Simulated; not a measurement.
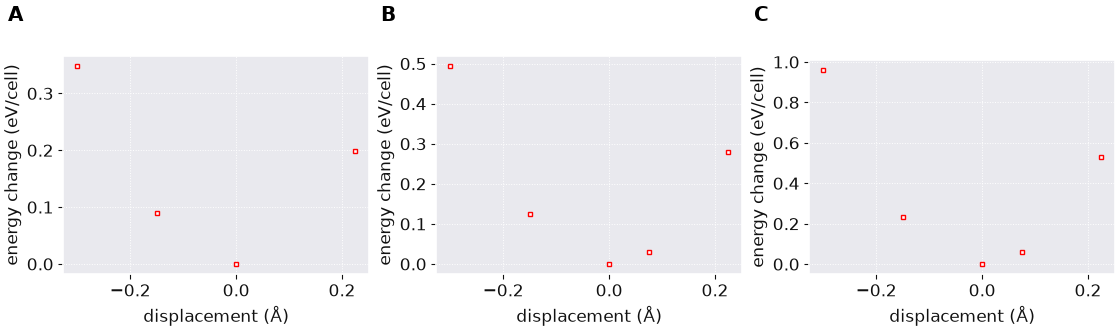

Each panel shows the energy change against displacement for one of these solids: Al₂Cu, I4/mcm (No. 140), 14.5 Å³/atom, moved element Cu, direction [0.0, 0.0, -1.0]; Bi₂Te₃, R-3m (No. 166), 33.9 Å³/atom, moved element Bi, direction [0.0, 0.0, 1.0]; HfN, P6_3/mmc (No. 194), 11.4 Å³/atom, moved element Hf, direction [-0.5, -0.86603, 0.0].

Method: all atoms of one element of a crystal moved along a line, all else fixed, by plane-wave density functional theory with PAW datasets, free energies less that of the undisturbed cell, pressure positive in compression; scalar-relativistic. Level: PBEsol, no spin polarisation.

> Which panel belongs to which solid?

A is Al₂Cu (energy change from 0.0000 eV/cell to 0.3490 eV/cell); B is Bi₂Te₃ (energy change from 0.0000 eV/cell to 0.4952 eV/cell); C is HfN (energy change from 0.0000 eV/cell to 0.9626 eV/cell).

For Bi₂Te₃, limits of the calculation: reference crystal is not relaxed.

Time and hardware: 14 of the runs behind this (PBEsol single point; inputs of 4 to 6 atoms) needed 15 s to 2.5 min of wall time each (median 69 s), on 1 to 2 threads of various AMD EPYC, Arm Neoverse and Intel Xeon processors. The hosts were shared with other jobs. The program was a development build.
